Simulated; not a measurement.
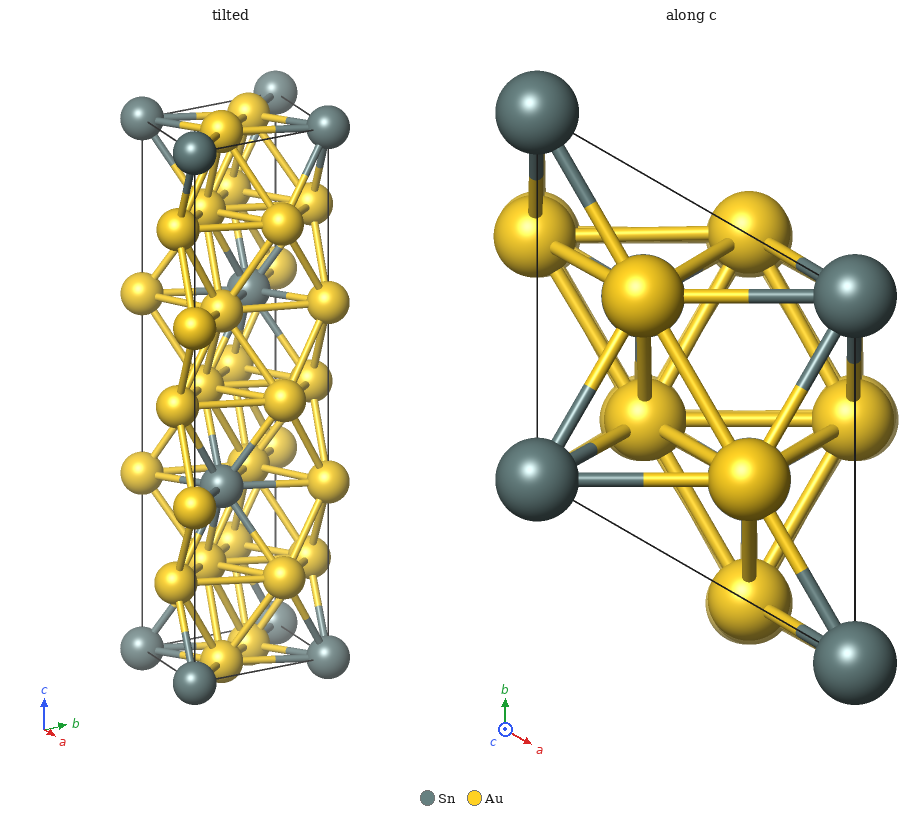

Structure drawing (ball-and-stick), viewed slightly off an axis and along the c axis. The conventional unit cell is outlined; an atom on or near a face, edge or corner is repeated at each equivalent position.

Edges and angles: a = 5.09 Å, b = 5.09 Å, c = 14.33 Å, α = 90.00°, β = 90.00°, γ = 120.00°.

### What composition does the cell have?

SnAu₅. The cell holds 3 Sn, 15 Au, counting shared atoms by their share.

### What lattice type does the structure have?

Rhombohedral (trigonal R) lattice; the crystal system is trigonal.

### Which of the 230 space groups is it?

R32 (No. 155), with Sn on 3a, Au on 6c and Au on 9e.

### Describe the connectivity.

The bonds build a three-dimensional framework.

Origin of the cell: a structure as deposited in the Crystallography Open Database. Earlier steps of the study may have refined or changed the cell and positions. It was run through an electronic-structure code as a DFT input.

Cost: the LDA single point behind this (6 atoms in its input) needed 8.7 s on one thread of Arm Neoverse N1. Launch command: `dft run input.yaml --threads 1 --pin off --max-ram 2048MiB --backend cpu --events-out ev --progress --plain --runs-dir out`. The host was shared with other jobs. The program was a development build.
